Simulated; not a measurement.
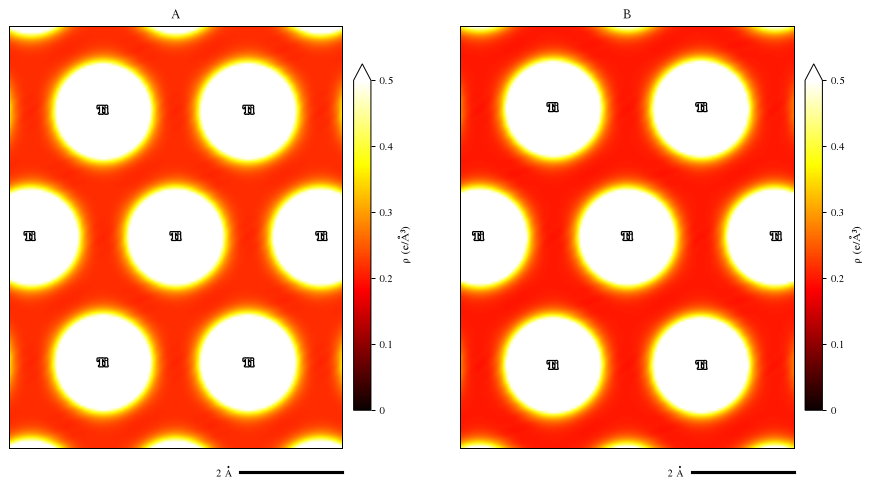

Ti. The valence charge density (pseudo) of two cells that differ in size, on the (001) plane of each (indices in the axes of the calculation cell), at one length scale and on one colour scale; one has 16.4 and the other 17.4 Å³ an atom.

All numbers below come from Kohn-Sham DFT of a periodic cell, HSE06, built-in PAW.

**Which is the denser cell? Describe the effect of the change.**

Panel A is the smaller cell, by 6 % in volume. From the larger cell to the smaller, the shortest Ti–Ti contact goes from 2.91 to 2.85 Å, and the density at its midpoint from 0.2 to 0.21 e/Å³; the pressure goes from −0.8 to 7 GPa.

Cost: of two timed runs behind this (HSE06 single point), the shorter took 8.7 s of wall time and the longer 14 s, on one NVIDIA H100 GPU, with 2 threads of AMD EPYC 7R13 (Zen 3). Shared hosts; development build.
